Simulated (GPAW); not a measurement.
# InCo3N (Pm-3m) in GPAW: a series of runs, part 3 of 4

GPAW 26.7.0. Earlier steps stand in the parts before.

## (4) Band structure, PBEsol, collinear spin, ferromagnetic start

Input file run.py:

```python
from ase.dft.bandgap import bandgap
from ase.io import read, write
from ase.units import Bohr, GPa
from gpaw import GPAW, PW, setup_paths
from gpaw.elf import elf_from_dft_calculation

setup_paths.insert(0, '.')

atoms = read('POSCAR')
atoms.set_initial_magnetic_moments([0.0, 2.0, 2.0, 2.0, 0.0])

calc = GPAW(mode=PW(800),
            xc='PBEsol',
            kpts={'size': (5, 5, 5), 'gamma': True},
            occupations={'name': 'fermi-dirac', 'width': 0.05},
            nbands=42,
            convergence={'density': 1e-05, 'energy': 1e-05},
            maxiter=150,
            txt='gpaw.txt')
atoms.calc = calc
energy = atoms.get_potential_energy()
forces = atoms.get_forces()
stress = atoms.get_stress()
calc.write('gs.gpw')
write('result.traj', atoms)
print(f'Energy: {energy:.6f} eV')
print('Forces (eV/A):')
print(forces.round(4))
print('Stress (GPa):', (stress / GPa).round(3))
print('Moments:', calc.get_magnetic_moments().round(3))
print('Fermi level:', round(calc.get_fermi_level(), 4), 'eV')
print(f'Gap: {bandgap(calc)[0]:.4f} eV, direct: {bandgap(calc, direct=True)[0]:.4f} eV')

# fields on the real-space grid
write('density.cube', atoms, data=calc.get_pseudo_density() * Bohr**3)
write('potential.cube', atoms, data=calc.get_electrostatic_potential())
write('spin.cube', atoms, data=(calc.get_pseudo_density(spin=0) - calc.get_pseudo_density(spin=1)) * Bohr**3)
write('elf.cube', atoms, data=elf_from_dft_calculation(calc).data)

path = atoms.cell.bandpath('GXMGRX,MR', npoints=60, eps=1e-4)
bs_calc = calc.fixed_density(kpts=path, symmetry='off', nbands=59,
                             convergence={'bands': 'CBM+6.0', 'eigenstates': 1e-6}, txt='bands.txt')
bs = bs_calc.band_structure()
bs.write('bs.json')
print(f'Gap on the path: {bandgap(bs_calc)[0]:.4f} eV')
```

Input file POSCAR:

```
InCo3N
1.0
    3.8271013967      0.0000000000      0.0000000000
    0.0000000000      3.8271013967      0.0000000000
    0.0000000000      0.0000000000      3.8271013967
In Co N
1 3 1
Direct
    0.0000000000      0.0000000000      0.0000000000
    0.0000000000      0.5000000000      0.5000000000
    0.5000000000      0.0000000000      0.5000000000
    0.5000000000      0.5000000000      0.0000000000
    0.5000000000      0.5000000000      0.5000000000
```

Potentials or basis: PAW data sets generated in the run's folder for this functional, pw.

Started as:

```bash
$ gpaw-setup -f PBEsol Co In N
$ OMP_NUM_THREADS=1 python run.py
```

gpaw.txt:

```text
__  _  _
 | _ |_)|_||  |
 |__||  | ||/\| - 26.7.0

Input parameters:
  mode=PW(ecut=800.0),
  convergence={'density': 1e-05, 'energy': 1e-05},
  kpts=MonkhorstPack(size=(5, 5, 5), gamma=True),
  maxiter=150,
  nbands=42,
  occupations=Occupations(name='fermi-dirac', width=0.05),
  xc=XC(name='PBEsol')

Diagonalizing LCAO Hamiltonian
Converting LCAO to pw mode
   .--------.
  /|        |
 * |        |
 | |        |
 |Co  N     |
 | .-Co-----.
 |/   Co   /
 In-------*

Atoms  # Å, Bohr magnetons
|   | symbol |        x |        y |        z |    initial magnetic moments |
|---|--------|----------|----------|----------|-----------------------------|
| 0 |     In | 0.000000 | 0.000000 | 0.000000 | ( 0.0000,  0.0000,  0.0000) |
| 1 |     Co | 0.000000 | 1.913551 | 1.913551 | ( 0.0000,  0.0000,  2.0000) |
| 2 |     Co | 1.913551 | 0.000000 | 1.913551 | ( 0.0000,  0.0000,  2.0000) |
| 3 |     Co | 1.913551 | 1.913551 | 0.000000 | ( 0.0000,  0.0000,  2.0000) |
| 4 |      N | 1.913551 | 1.913551 | 1.913551 | ( 0.0000,  0.0000,  0.0000) |

Unit cell  # Å
| periodic |        x |        y |        z |  lengths |    angles |
|----------|----------|----------|----------|----------|-----------|
|      yes | 3.827101 | 0.000000 | 0.000000 | 3.827101 | 90.000000 |
|      yes | 0.000000 | 3.827101 | 0.000000 | 3.827101 | 90.000000 |
|      yes | 0.000000 | 0.000000 | 3.827101 | 3.827101 | 90.000000 |

Number of symmetries: 48
Symmetry operations  # r_c * U_cc + t_c -> r_c
|    | kind |            matrix            |
|----|------|------------------------------|
|  0 |  E   |  1, 0, 0,  0, 1, 0,  0, 0, 1 |
|  1 |  σ   |  1, 0, 0,  0, 1, 0,  0, 0,-1 |
|  2 |  σ   |  1, 0, 0,  0, 0, 1,  0, 1, 0 |
|  3 |  C4  |  1, 0, 0,  0, 0, 1,  0,-1, 0 |
|  4 |  C4  |  1, 0, 0,  0, 0,-1,  0, 1, 0 |
|  5 |  σ   |  1, 0, 0,  0, 0,-1,  0,-1, 0 |
|  6 |  σ   |  1, 0, 0,  0,-1, 0,  0, 0, 1 |
|  7 |  C2  |  1, 0, 0,  0,-1, 0,  0, 0,-1 |
|  8 |  σ   |  0, 1, 0,  1, 0, 0,  0, 0, 1 |
|  9 |  C2  |  0, 1, 0,  1, 0, 0,  0, 0,-1 |
| 10 |  C3  |  0, 1, 0,  0, 0, 1,  1, 0, 0 |
| 11 |  S6  |  0, 1, 0,  0, 0, 1, -1, 0, 0 |
| 12 |  S6  |  0, 1, 0,  0, 0,-1,  1, 0, 0 |
| 13 |  C3  |  0, 1, 0,  0, 0,-1, -1, 0, 0 |
| 14 |  C4  |  0, 1, 0, -1, 0, 0,  0, 0, 1 |
| 15 |  S4  |  0, 1, 0, -1, 0, 0,  0, 0,-1 |
| 16 |  C3  |  0, 0, 1,  1, 0, 0,  0, 1, 0 |
[... 176 lines left out ...]

xc functional:
  name: PBEsol with 2 nearest neighbor stencil

convergence criteria:
- Maximum integral of absolute [dens]ity change: 1e-05 electrons / valence electron
- Maximum [total energy] change in last 3 cyles: 1e-05 eV / valence electron
- Maximum integral of absolute [eigenst]ate change: 4e-08 eV^2 / valence electron
maximum number of iterations: 150

SCF iterations
|iter     | |      energy | eigst |  dens |  magmom |
|---------|-|-------------|-------|-------|---------|
|iter:   1| |  -40.030139 | +0.53 |       |  +6.0098|
|iter:   2| |  -39.808389 | -1.52 | -0.91 |  +5.8787|
|iter:   3| |  -39.482859 | -1.71 | -0.97 |  +4.7765|
|iter:   4| |  -39.335334 | -2.16 | -1.15 |  +4.1531|
|iter:   5| |  -39.400233 | -2.69 | -1.43 |  +3.2969|
|iter:   6| |  -39.415425 | -3.50 | -1.92 |  +2.9346|
|iter:   7| |  -39.420578 | -3.82 | -2.24 |  +2.6803|
|iter:   8| |  -39.421754 | -4.52 | -2.56 |  +2.6442|
|iter:   9| |  -39.421891 | -5.50 | -3.16 |  +2.6286|
|iter:  10| |  -39.421915c| -6.01 | -3.54 |  +2.6130|
|iter:  11| |  -39.421912c| -7.26 | -4.20 |  +2.6111|
|iter:  12| |  -39.421913c| -7.66c| -4.61 |  +2.6118|
|iter:  13| |  -39.421914c| -8.06c| -5.06c|  +2.6120|

Converged in 13 steps
Energy contributions relative to reference atoms: (reference = -274985.160788)

Energy contributions:
  Kinetic:          58.631567
  Coulomb:         -48.594943
  Zero:             -0.016784
  External:          0.000000
  Xc:              -49.426836
  Entropy:          -0.029836
  Spinorbit:         0.000000
  ----------------------------
  Free energy:     -39.436832
  Extrapolated:    -39.421914

dipole moment: (-23.173549, -23.173549, -23.173549)  # |e|*Ang

Total magnetic moment: (0.000000, 0.000000, 2.611980)

Local magnetic moments
|        x |        y |         z |
|----------|----------|-----------|
| 0.000000 | 0.000000 | -0.027320 |  # In   0
| 0.000000 | 0.000000 |  0.872641 |  # Co   1
| 0.000000 | 0.000000 |  0.872641 |  # Co   2
| 0.000000 | 0.000000 |  0.872641 |  # Co   3
| 0.000000 | 0.000000 |  0.051106 |  # N    4

Fermi level: 11.144
Eigenvalues  # (at kpt = [0.000, 0.000, 0.000])
| band index |      eig [eV] | occ [0-1] |      eig [eV] | occ [0-1] |
|------------|---------------|-----------|---------------|-----------|
|          0 |        -6.413 |     1.000 |        -6.248 |     1.000 |
|        ... |               |           |               |           |
|         14 |         8.022 |     1.000 |         8.675 |     1.000 |
|         15 |         9.521 |     1.000 |        10.145 |     1.000 |
|         16 |         9.521 |     1.000 |        10.145 |     1.000 |
|         17 |         9.882 |     1.000 |        10.483 |     1.000 |
|         18 |         9.882 |     1.000 |        10.483 |     1.000 |
|         19 |         9.882 |     1.000 |        10.483 |     1.000 |
[... 8 lines left out ...]
|         28 |        16.769 |     0.000 |        17.182 |     0.000 |
|         29 |        16.769 |     0.000 |        17.182 |     0.000 |
|        ... |               |           |               |           |
|         41 |        28.012 |     0.000 |        28.203 |     0.000 |

No gap
No difference between direct/indirect transitions

Forces  # eV/Ang
|        x |        y |       z |
|----------|----------|---------|
|  0.00000 |  0.00000 | 0.00000 |  # In   0
|  0.00000 |  0.00000 | 0.00000 |  # Co   1
| -0.00000 |  0.00000 | 0.00000 |  # Co   2
| -0.00000 | -0.00000 | 0.00000 |  # Co   3
|  0.00000 | -0.00000 | 0.00000 |  # N    4

Stress tensor  # eV/Ang^3
|        x |        y |        z |
|----------|----------|----------|
| 0.032321 | 0.000000 | 0.000000 |
| 0.000000 | 0.032321 | 0.000000 |
| 0.000000 | 0.000000 | 0.032321 |

# Writing to gs.gpw (mode='')
```

stdout:

```text
Energy: -39.421914 eV
Forces (eV/A):
[[ 0.  0.  0.]
 [ 0.  0.  0.]
 [-0.  0.  0.]
 [-0. -0.  0.]
 [ 0. -0.  0.]]
Stress (GPa): [5.178 5.178 5.178 0.    0.    0.   ]
Moments: [-0.027  0.873  0.873  0.873  0.051]
Fermi level: 11.1442 eV
Gap: 0.0000 eV, direct: 0.0000 eV
Gap on the path: 0.0000 eV
```

Run time: 3.7 min. Hardware: 1 thread of Arm Neoverse V2, shared host; peak memory 0.65 GiB.

Results:

```
Free energy             : -39.4368 eV
Pressure                : -5.2 GPa
Band gap along the path : none (metal or under the smearing width)
Net moment              : 2.61 μB per cell
Site moments            : In -0.03; Co +0.87; N +0.05 μB
```

Levels at the corners of the path, in eV from the Fermi level:
Spin up:
| point | band 21 | band 22 | band 23 | band 24 | band 25 | band 26 | band 27 | band 28 |
| --- | --- | --- | --- | --- | --- | --- | --- | --- |
| Γ | -0.89 | -0.89 | -0.89 | -0.56 | 1.30 | 2.41 | 2.41 | 2.41 |
| X | -1.18 | -0.89 | -0.83 | -0.83 | 1.48 | 1.80 | 4.25 | 4.25 |
| M | -1.03 | -0.55 | -0.38 | -0.38 | -0.16 | 3.45 | 3.56 | 3.56 |
| Γ | -0.89 | -0.89 | -0.89 | -0.56 | 1.30 | 2.41 | 2.41 | 2.41 |
| R | -0.97 | -0.82 | -0.82 | -0.82 | 0.89 | 0.89 | 0.89 | 1.96 |
| X | -1.18 | -0.89 | -0.83 | -0.83 | 1.48 | 1.80 | 4.25 | 4.25 |
| M | -1.03 | -0.55 | -0.38 | -0.38 | -0.16 | 3.45 | 3.56 | 3.56 |
| R | -0.97 | -0.82 | -0.82 | -0.82 | 0.89 | 0.89 | 0.89 | 1.96 |
Spin down:
```tsv
point	band 19	band 20	band 21	band 22	band 23	band 24
Γ	-0.66	-0.66	0.32	0.32	0.32	0.49
X	-0.80	-0.80	-0.22	0.17	0.17	0.32
M	-0.64	-0.57	-0.45	-0.06	0.68	0.68
Γ	-0.66	-0.66	0.32	0.32	0.32	0.49
R	-1.43	-0.40	-0.40	0.30	0.30	0.30
X	-0.80	-0.80	-0.22	0.17	0.17	0.32
M	-0.64	-0.57	-0.45	-0.06	0.68	0.68
R	-1.43	-0.40	-0.40	0.30	0.30	0.30
```

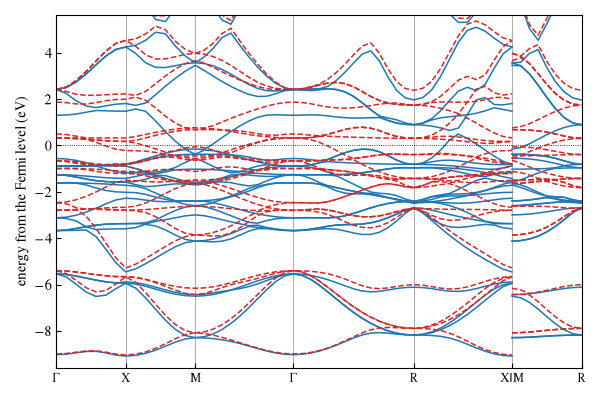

Bands along the path; spin up solid blue, spin down dashed red. Deeper bands lie below the picture.

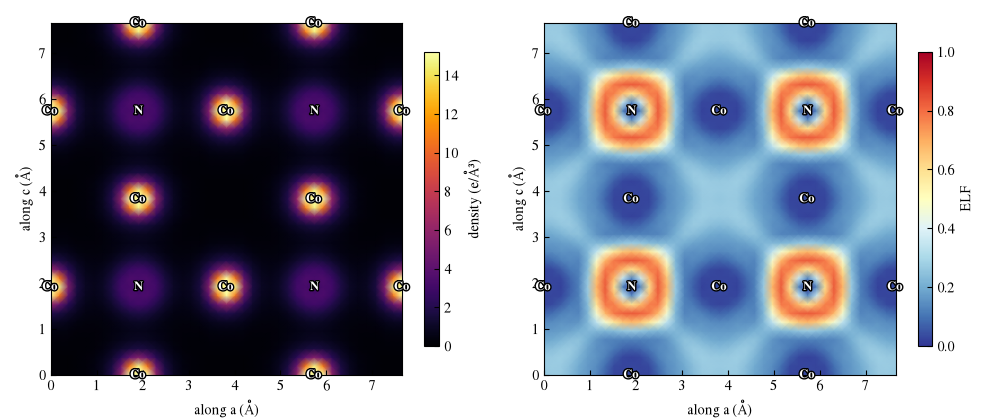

Density (left) and ELF (right) in the ac plane at y = 0.500 (fractional), which holds Co and N. Only atoms in the plane are labelled; the density scale stops at 15.22 e/Å³. Both are smooth PAW fields of the valence electrons: close to the nuclei they are not physical.

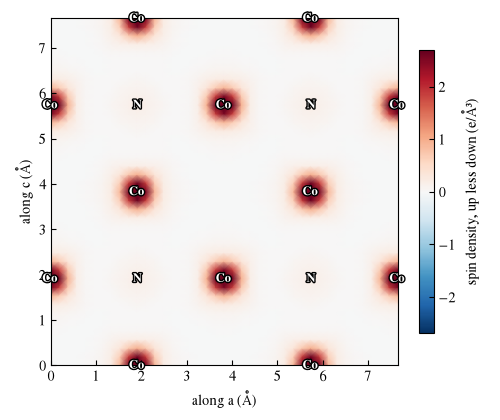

Spin density in the ac plane at y = 0.500 (fractional), which holds Co and N.

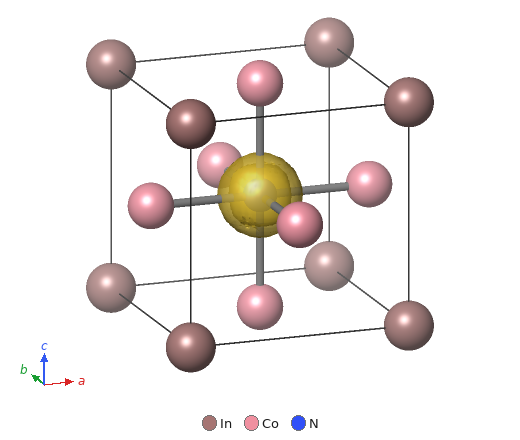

Surface of ELF = 0.77, just under the lower of the main maxima, in one cell; it is cut at the cell's faces.

The highest ELF values outside the cores: 0.83 in the shell around N, 0.6 Å from N.

Caveat: spin-orbit coupling is left out, which moves the levels of the heavy elements.

[end of part 3 of 4]
